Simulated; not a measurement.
MnO$_{2}$. A set of calculations on one system.

Space group P6_3/mmc; not relaxed (largest force 0.5 eV/Å); the calculation finds a residual pressure of about 8 GPa at this fixed cell; spin-polarised. Net moment 6.0 μB in the 6-atom cell of the calculation; not all magnetic orders were tried. Effective Hubbard U: 3.9 eV on Mn d. The cell comes from a database of computed structures, not from a measurement.

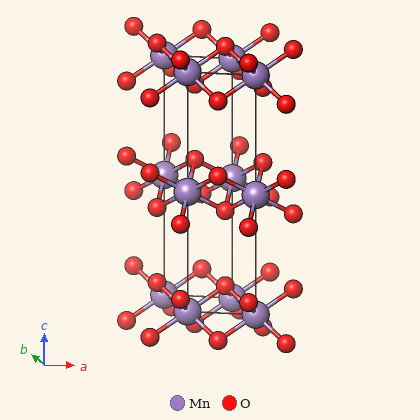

The conventional cell.

Input

```
crystal:
  lattice:
    - [2.8549554371, 0.0, 0.0]
    - [-1.4274777185, 2.4724639352, 0.0]
    - [0.0, 0.0, 10.2217427273]
  atoms:
    - { symbol: Mn, position: [0.0, 0.0, 0.0], spin: 4.0 }
    - { symbol: Mn, position: [0.0, 0.0, 0.5], spin: 4.0 }
    - { symbol: O, position: [0.33333333, 0.66666667, 0.90685645] }
    - { symbol: O, position: [0.33333333, 0.66666667, 0.59314355] }
    - { symbol: O, position: [0.66666667, 0.33333333, 0.09314355] }
    - { symbol: O, position: [0.66666667, 0.33333333, 0.40685645] }
magnetization:
  spin_polarized: true
basis:
  ecutwfc: 420
  fft_grid_basis: typed
kpoints:
  mp_grid: { grid: [12, 12, 4] }
hamiltonian:
  xc: pbe
  hubbard: { sites: [{ species: Mn, l: d, u_eff: 3.9 }] }
  pseudopotentials: { kind: paw }
scf:
  occupations: { method: gaussian, width: 0.05 }
output:
  forces: true
  stress: true
  eigenvalues: true
  bader: true
  write_density: true
  volumetric_format: npy
  populations: true
  elf: true
```

Command:

```sh
dft run input.yaml --threads 2 --pin off --max-ram 4096MiB --backend cpu --events-out ev --progress --plain --runs-dir out
```

The picture shows the conventional cell (a = 2.85 Å, b = 2.85 Å, c = 10.22 Å, α = 90.00°, β = 90.00°, γ = 120.00°).

Method: DFT PBE+U, scalar-relativistic, plane waves, PAW.

Core electrons are frozen (PAW), so the maps are meaningful between the atoms, not at the nuclei.

### 1. Bonding charge

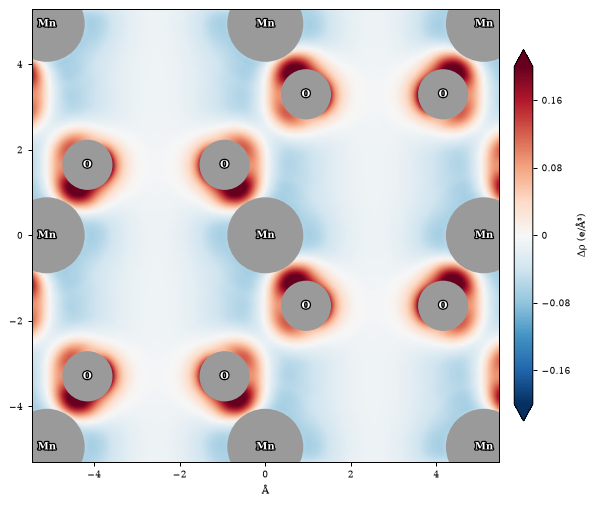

Density of the crystal less the sum of free-atom densities: a map on the (110) plane of the conventional cell, with grey discs over the atomic cores. Cores are masked to 0.9 Å (Mn) and 0.6 Å (O).

> What does the deformation density say about the bonding?

Mn–O (1.90 Å): Δρ is +0.11 e/Å³ at the midpoint (close to a masked core, so read it with care).
Mn–Mn (2.85 Å): Δρ is −0.015 e/Å³ at the midpoint (this contact isn't in the plane drawn).
Over the whole cell, outside the masked cores, the largest gain lies at the edge of the masked core of O, and the largest loss, 0.07 e/Å³, lies 1.0 Å from a manganese nucleus and 1.5 Å from an oxygen one.
In all about 0.24 e an atom is rearranged against the free atoms.
Bader charges: Mn +1.91 and O −0.96 e.

### 2. One group of states

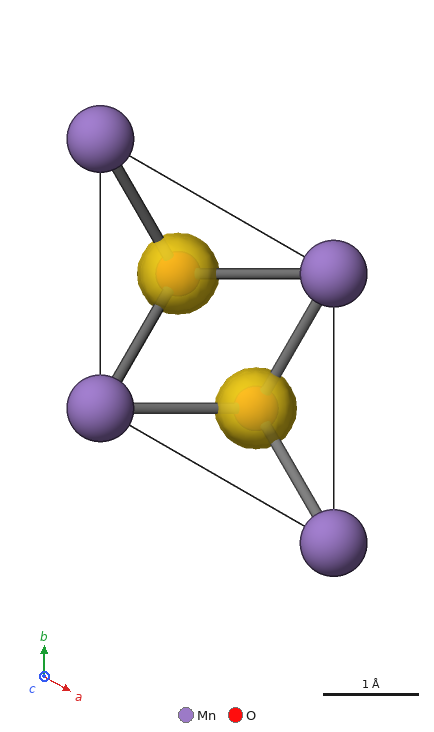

Density of the Kohn–Sham states from −0.6 to 0.0 eV about the valence-band maximum (the top of the valence band), scaled to one electron a cell: yellow surface at 0.1 1/Å³, in the conventional cell seen along the c axis.

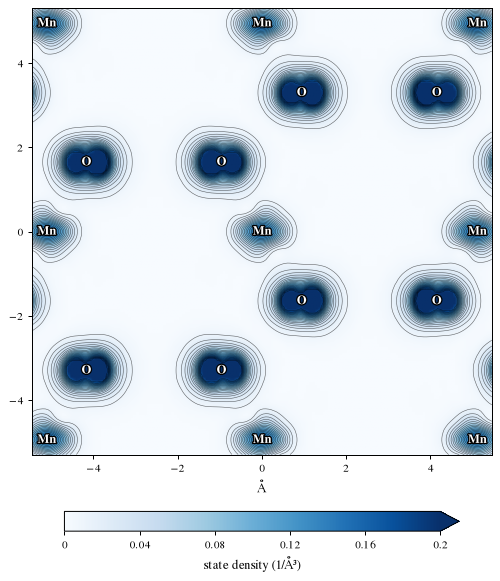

Second picture: a map on the (110) plane of the conventional cell.

> Which atoms and orbitals make up these states?

Löwdin projections on the PAW files' atomic orbitals give O 2p (90 %) and Mn 3d (10 %). In space (atomic cells sized by Bader volumes) the density divides as O about 85 % and Mn about 15 %. It nearly vanishes midway along the shortest Mn–Mn contact. Its net spin polarisation is +61 % (up less down).

### 3. Another level of theory

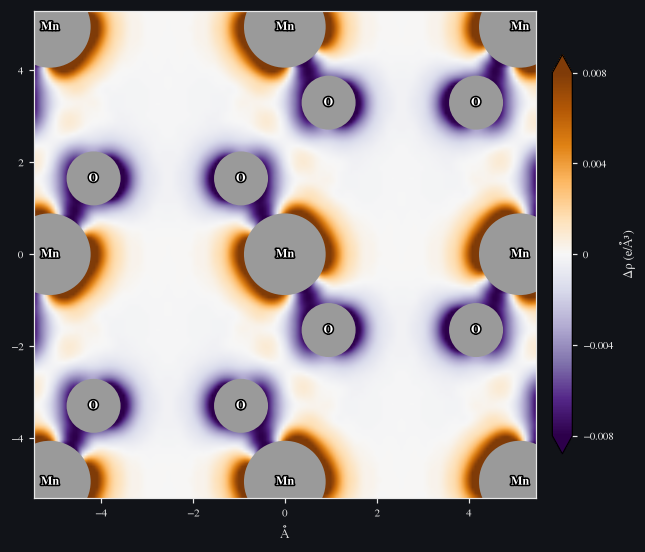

MnO$_{2}$: difference of two self-consistent densities at the same geometry, ρ(PBE) − ρ(PBE+U), on the (110) plane of the conventional cell. Grey discs cover the cores, where the PAW densities can't be compared. Cores are masked to 0.9 Å (Mn) and 0.6 Å (O).

Both runs: unnamed code, scalar-relativistic, plane waves and PAW, same cutoff, k-points and PAW files (made with PBE). Effective U: 3.9 eV on Mn d.

> How does the change of level move the electrons?

Against PBE+U, and outside the masked cores, the largest gain lies at the edge of the masked core of Mn, and the largest loss lies at the edge of the masked core of O.
- Bader charges are Mn +1.91 and O −0.96 e with PBE+U and Mn +1.86 and O −0.93 e with PBE.
- At this volume the pressure is 8 GPa with PBE+U and 4 GPa with PBE.
- The gap on the mesh is 2.06 eV with PBE+U and 0.92 eV with PBE.
- The integrated |spin density| goes from 6.9 to 6.1 μB in the cell of the calculation, and part of the map comes from this change.

### 4. Putting it together

Charge passes from Mn (Pauling electronegativity 1.55) to O (3.44), the direction that the scale predicts; the Bader charges fall short of whole formal charges, as they usually do.

Run times: 74 s (base cell), 28 s (state densities) and 63 s (PBE), on 2 threads of Arm Neoverse N1, with other jobs on the host.
